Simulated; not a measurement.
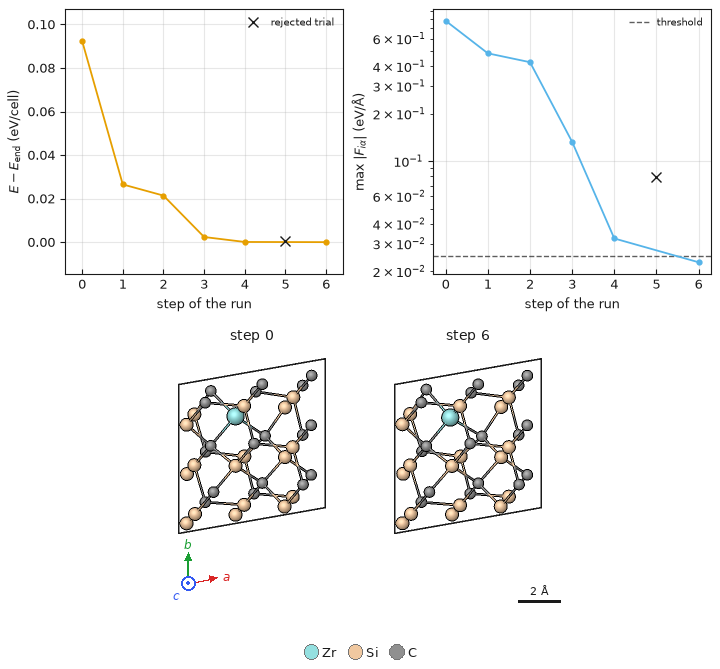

First and last geometry of a relaxation of a defect cell of composition ZrSi17C18 (cell charge +1), with the history of the run. Style: ball-and-stick. Shown: the cell of the calculation, along the c axis.

Case: Zr on a Si site (b), charge +1, atoms relaxed at the host's cell.

All numbers below come from an electronic-structure code, DFT PBE, scalar-relativistic, plane waves, PAW. Settings: plane-wave cutoff 420 eV; k-point mesh 2 × 2 × 2; occupations gaussian; smearing width 0.01 eV; mesh shifted by (0.5, 0.5, 0.5); collinear spin; atoms relaxed in a fixed cell; force threshold 0.025 eV/Å; at most 45 steps.

**Read the history and describe the run.**

It converged. The Zr atom moves most: 0.10 Å along [−3 −2 −1]. By element the largest moves are Zr 0.10 Å, C 0.09 Å, Si 0.03 Å. The cell stays as it was. Among the contacts that change: C–Zr 3.081 → 2.943 Å, C–Si 1.824 → 1.867 Å, C–Si 1.884 → 1.850 Å, C–Zr 2.077 → 2.109 Å. Bond angles that change, for instance: Zr–C–Si 104.9° → 99.5°, Zr–C–Si 103.8° → 99.7°, C–Zr–C 109.3° → 105.3°. The energy falls by 92.4 meV per cell of the calculation in 5 accepted moves (6 points after the start). Largest force component: 0.78 eV/Å at the start, 0.023 eV/Å at the end. The line search rejected the trial step at point 5 of the run, counted from 0.

```tsv
step	E − E(0), meV/atom	largest force component, eV/Å	note
0	0.00	0.7783	
1	-1.83	0.4840	
2	-1.97	0.4252	
3	-2.50	0.1326	
4	-2.56	0.0323	
5	-2.55	0.0792	rejected
6	-2.57	0.0228
```

Limits of the set-up: the k-point mesh may be coarse for a cell with partly filled bands; the periodic images lie only 7.4 Å apart, so the values are limited by the cell's size; the cell is charged, on a uniform background, and energies carry no finite-size correction.

Run time: the PBE relaxation behind this (36 atoms in its input) took 2.7 min of wall time on 4 threads of Arm Neoverse V1, with a peak memory of 1.2 GiB. The command was `dft run input.yaml --threads 4 --pin off --max-ram 10240MiB --backend cpu --events-out ev --progress --plain --runs-dir out`. The machine was shared, and the program was a development build.
